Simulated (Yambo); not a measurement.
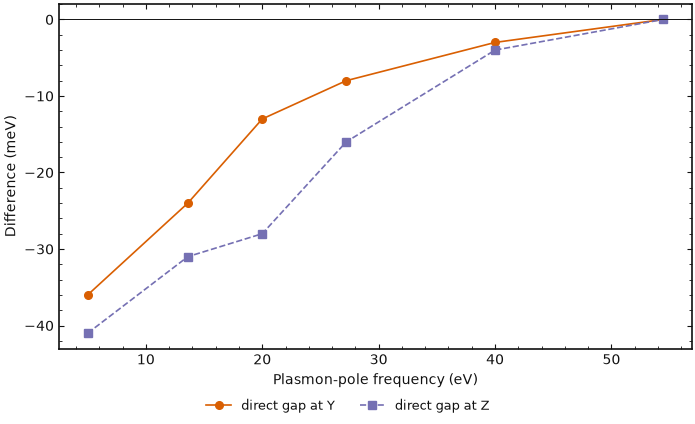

G0W0 gaps of PbS, space group Cmcm, 4 atoms in the primitive cell, cell stretched (a = 6.43 Å, b = 6.43 Å, c = 4.34 Å, α = 90.00°, β = 90.00°, γ = 141.71°) as the plasmon-pole frequency is raised, all else fixed. The plot shows differences from the last run. The smallest gap over the k points of the last run is less than these: 1.30 eV. In reduced coordinates of the cell that was run, Y is (−0.5, 0.5, 0) and Z is (0, 0, 0.5). Method: PBEsol, PseudoDojo 0.4.1 SR PBEsol standard, no spin polarisation, no spin-orbit coupling, 2×2×2 k mesh, 463 eV cutoff, fixed occupations (Yambo); in the last run, G0W0 with frequency dependence of W plasmon pole, bands in the response 100, bands in the self-energy 100, cutoff of the response matrix 4 Ry and cutoff of exchange and Vxc 34 Ry.

How much do these gaps depend on the frequency at which the plasmon pole is fitted?

Over this range the direct gap at Y spans 36 meV and the direct gap at Z spans 41 meV. The frequency is a parameter of the model, usually set near the plasma frequency, so the highest value is no limit and the span is an uncertainty of the plasmon-pole model.

| plasmon-pole frequency | direct gap at Y (eV) | direct gap at Z (eV) |
| --- | --- | --- |
| 5 eV | 1.603 | 2.061 |
| 13.61 eV | 1.615 | 2.071 |
| 20 eV | 1.626 | 2.074 |
| 27.21 eV | 1.631 | 2.086 |
| 40 eV | 1.636 | 2.098 |
| 54.42 eV | 1.639 | 2.102 |

The k mesh is coarse (spacing up to 0.79 Å⁻¹), so the values aren't converged. The potentials hold a filled d shell without the s and p states of that shell, which can shift GW and Hartree-Fock gaps by tenths of an eV. Spin-orbit coupling is left out, which matters for Pb. The usual form of PbS is rocksalt. The settings that aren't varied aren't converged either.

Timing: 6 timed runs behind this (inputs of 4 atoms) took 20 to 25 s of wall time each (median 20 s), on one thread of Arm Neoverse V1. The hosts were shared with other jobs, which can slow a run. The ground-state runs before Yambo's aren't counted.
